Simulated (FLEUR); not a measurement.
**Tc: 5 runs along one coordinate**

System: Tc (2 atoms in the cell).
Method: Kohn-Sham DFT of a periodic cell, AM05, all-electron, no spin polarisation (FLEUR MaX-R8.1 (later development tree)).

The 5 runs differ only in the geometry, by an even scaling of the cell at fixed fractional positions. The structure derives from an entry of the Crystallography Open Database.

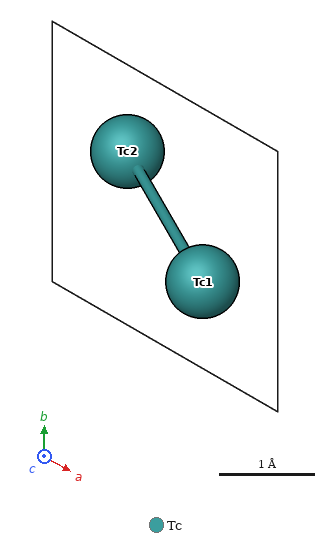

Figure 1. The structure of run 3 (ball-and-stick view of the cell of the calculation, along the c axis; atoms are numbered from 1 in the order of the input).

**Input of run 3**
```
<?xml version="1.0" encoding="UTF-8" standalone="no"?>
<fleurInput fleurInputVersion="0.39">
   <comment>
      Tc                                                                                                  
   </comment>
   <calculationSetup>
      <cutoffs Kmax="4.26" Gmax="13.2" GmaxXC="13.2" numbands="0"/>
      <scfLoop itmax="60" minDistance="0.00001" maxIterBroyd="15" imix="Anderson" alpha="0.05" precondParam="0.0" spinf="2.0" sdNocoIR="T"/>
      <coreElectrons ctail="T" frcor="F" kcrel="0" coretail_lmax="0"/>
      <xcFunctional name="LibXC" relativisticCorrections="F">
         <LibXCName exchange="gga_x_am05" correlation="gga_c_am05"/>
      </xcFunctional>
      <magnetism jspins="1"/>
      <soc l_soc="F" theta="0.0" phi="0.0" spav="F"/>
      <expertModes spex="0" secvar="F"/>
      <geometryOptimization l_f="F" forcealpha="1.0" forcemix="BFGS" epsdisp="0.00001" epsforce="0.00001"/>
      <ldaU l_linMix="F" mixParam="0.05" spinf="1.0"/>
   </calculationSetup>
   <cell>
      <bzIntegration valenceElectrons="30.0" mode="hist" fermiSmearingEnergy="0.00183747">
         <kPointListSelection listName="default-1"/>
         <!-- k-points included here -->
         <xi:include xmlns:xi="http://www.w3.org/2001/XInclude" href="kpts.xml"> </xi:include>
      </bzIntegration>
      <!-- symmetry operations included here -->
      <xi:include xmlns:xi="http://www.w3.org/2001/XInclude" href="sym.xml"> </xi:include>
      <bulkLattice scale="1.0000000000">
         <bravaisMatrix>
            <row-1>    5.1778495814039998     0.0000000000000000     0.0000000000000000</row-1>
            <row-2>   -2.5889247907019999     4.4841492745283826     0.0000000000000000</row-2>
            <row-3>    0.0000000000000000     0.0000000000000000     8.3110154959907998</row-3>
         </bravaisMatrix>
      </bulkLattice>
   </cell>
   <atomSpecies>
      <species name="Technetium (Tc)" element="Tc" atomicNumber="43">
         <mtSphere radius="2.3" gridPoints="783" logIncrement="0.016"/>
         <atomicCutoffs lmax="9" lnonsphr="7"/>
         <electronConfig flipSpins="F">
            <coreConfig>(1s1/2) (2s1/2) (2p1/2) (2p3/2) (3s1/2) (3p1/2) (3p3/2) (3d3/2) (3d5/2)</coreConfig>
            <valenceConfig>(4s1/2) (4p1/2) (4p3/2) (5s1/2) (4d3/2) (4d5/2)</valenceConfig>
            <stateOccupation state="(4d3/2)" spinUp="1.000000" spinDown="1.000000"/>
            <stateOccupation state="(4d5/2)" spinUp="1.500000" spinDown="1.500000"/>
         </electronConfig>
         <energyParameters s="5" p="5" d="4" f="4"/>
         <lo type="SCLO" l="0" n="4" eDeriv="0"/>
         <lo type="SCLO" l="1" n="4" eDeriv="0"/>
         <lo type="SCLO" l="1" n="4" eDeriv="1"/>
         <lo type="SCLO" l="2" n="4" eDeriv="2"/>
         <lo type="SCLO" l="3" n="4" eDeriv="2"/>
      </species>
   </atomSpecies>
   <atomGroups>
      <atomGroup species="Technetium (Tc)">
         <relPos label="                   1">-1.000/3.000 1.000/3.000 -1.000/4.000</relPos>
         <relPos label="                   2">1.000/3.000 -1.000/3.000 1.000/4.000</relPos>
         <force calculate="T" relaxXYZ="TTT"/>
      </atomGroup>
   </atomGroups>
   <output dos="F" band="F" slice="F">
      <checks vchk="F" cdinf="F"/>
      <bandDOS minEnergy="-.5*Htr" maxEnergy="0.5*Htr" sigma="0.015" storeEVData="T"/>
      <vacuumDOS vacdos="F" integ="F" star="F" nstars="0" locx1="0.0" locy1="0.0" locx2="0.0" locy2="0.0" nstm="0" tworkf="0.0"/>
      <unfoldingBand unfoldBand="F" supercellX="1" supercellY="1" supercellZ="1"/>
      <plotting iplot="0" polar="F">
         <plot TwoD="T" vec1="  1.0  0.0  0.0" vec2="  0.0  1.0  0.0" vec3="  0.0  0.0  1.0" zero="  0.0  0.0  0.0" file="plot"/>
      </plotting>
      <chargeDensitySlicing numkpt="0" minEigenval="0.0" maxEigenval="0.0" nnne="0" pallst="F"/>
      <specialOutput eonly="F"/>
      <moessbauerParams electricFieldGradient="T" isomerShift="T" coreHyperfine="T" valenceHyperfine="T"/>
      <magneticCircularDichroism mcd="F" energyLo="-10.0" energyUp="0.0"/>
   </output>
  <!-- We include the file relax.xml here to enable relaxations (see documentation) -->
  <xi:include xmlns:xi="http://www.w3.org/2001/XInclude" href="relax.xml"> <xi:fallback/> </xi:include>
</fleurInput>
```

Command:
```bash
inpgen -f crystal.txt -profile fastHighL; fleur_MPI
```

Run 2 has the same physical settings and fractional positions; its lattice vectors (Å) are:
```
   2.702968    0.000000    0.000000
  -1.351484    2.340839    0.000000
   0.000000    0.000000    4.338560
```

**Results, with one run withheld**

| run | volume per atom (Å³) | free energy per atom, from the lowest run given (meV) |
| --- | --- | --- |
| 1 | 13.440 | 8.09 |
| 2 | 13.726 | ? |
| 3 | 14.297 | 0.00 |
| 4 | 14.869 | 49.08 |
| 5 | 15.155 | 86.54 |

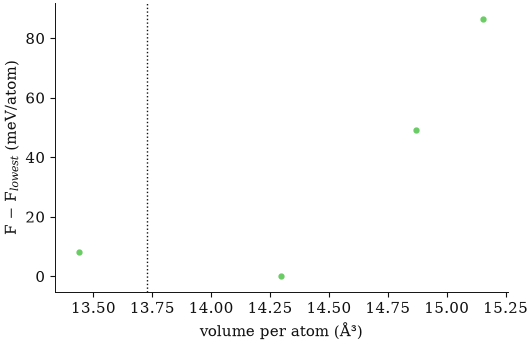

Figure 2. Free energy per atom of the runs given; the dotted line marks run 2.

Estimate the energy of run 2 from the others.

A quadratic polynomial in V^(−2/3) (the Birch–Murnaghan form), fitted to the 4 runs given, misses them by at most 0.13 meV per atom. With x = V^(−2/3) − 0.16883 Å⁻², it reads F = 7.0266 − 8469 x + 1.0653e+06 x² (meV per atom). At run 2 it gives −6.97 meV per atom, and the run itself gives −7.20. The fit has its minimum at 13.921 Å³ per atom, where V d²F/dV² gives 325 GPa. Cell shape and fractional positions are held, so this is the stiffness under even scaling; the relaxed bulk modulus wasn't computed.

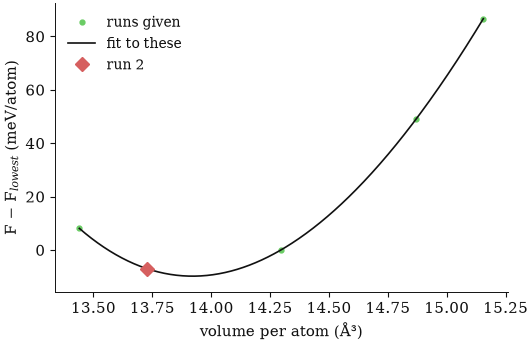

Figure 3. The fit and the withheld run.

**Output (run 2)**
```
Welcome to FLEUR        (www.flapw.de)
      MaX-Release 8.1          (www.max-centre.eu)
 func_ids         135         120         135         120
The functional 'Armiento & Mattsson 05' is an exchange functional, it belongs to the 'GGA' family and is defined in the reference(s):
[1] R. Armiento and A. E. Mattsson.,  Phys. Rev. B 72, 085108 (2005)
[2] A. E. Mattsson, R. Armiento, J. Paier, G. Kresse, J. M. Wills, and T. R. Mattsson.,  J. Chem. Phys. 128, 084714 (2008)
The functional 'Armiento & Mattsson 05' is a correlation functional, it belongs to the 'GGA' family and is defined in the reference(s):
[1] R. Armiento and A. E. Mattsson.,  Phys. Rev. B 72, 085108 (2005)
[2] A. E. Mattsson, R. Armiento, J. Paier, G. Kresse, J. M. Wills, and T. R. Mattsson.,  J. Chem. Phys. 128, 084714 (2008)
 Using same functional for VXC and EXC

 ========== k-point set info ==========
 Selected k-point list: default-1
 k-point list type: mesh
 11 x 11 x 6
 Number of k points: 64

 ------------Calculation Setup---------------------------
 Number of MPI-tasks      :            1
 Number of PE/node        :            1
 Number of OMP-threads    :            1
 Most efficient MPI parallelization for:
           1           2           4           8          16          32          64
 Additional eigenvalue parallelization possible
 Number of basis functions:          323
 Approximate size of matrices (H+S) per k-point:         0.002 GB
 --------------------------------------------------------

 Iteration:     1   Distance:       9.15818591 me/bohr^3

 Iteration:     2   Distance:       8.20911272 me/bohr^3

 Iteration:     3   Distance:       2.71815872 me/bohr^3

 Iteration:     4   Distance:       1.05274524 me/bohr^3

 Iteration:     5   Distance:       0.60674225 me/bohr^3

 Iteration:     6   Distance:       0.08975789 me/bohr^3

 Iteration:     7   Distance:       0.04623029 me/bohr^3

 Iteration:     8   Distance:       0.00723100 me/bohr^3

 Iteration:     9   Distance:       0.00260729 me/bohr^3

 Iteration:    10   Distance:       0.00089236 me/bohr^3

 Iteration:    11   Distance:       0.00010194 me/bohr^3

 Iteration:    12   Distance:       0.00004583 me/bohr^3

 Iteration:    13   Distance:       0.00000553 me/bohr^3

 ********************************************************************
 Run finished successfully
 Stop message:
   all done
 ********************************************************************
```

Timing: 5 timed runs behind this (AM05 equation of state; inputs of 2 atoms) took 21 to 24 s of wall time each (median 23 s), on one thread of Arm Neoverse V1. The hosts were shared with other jobs.
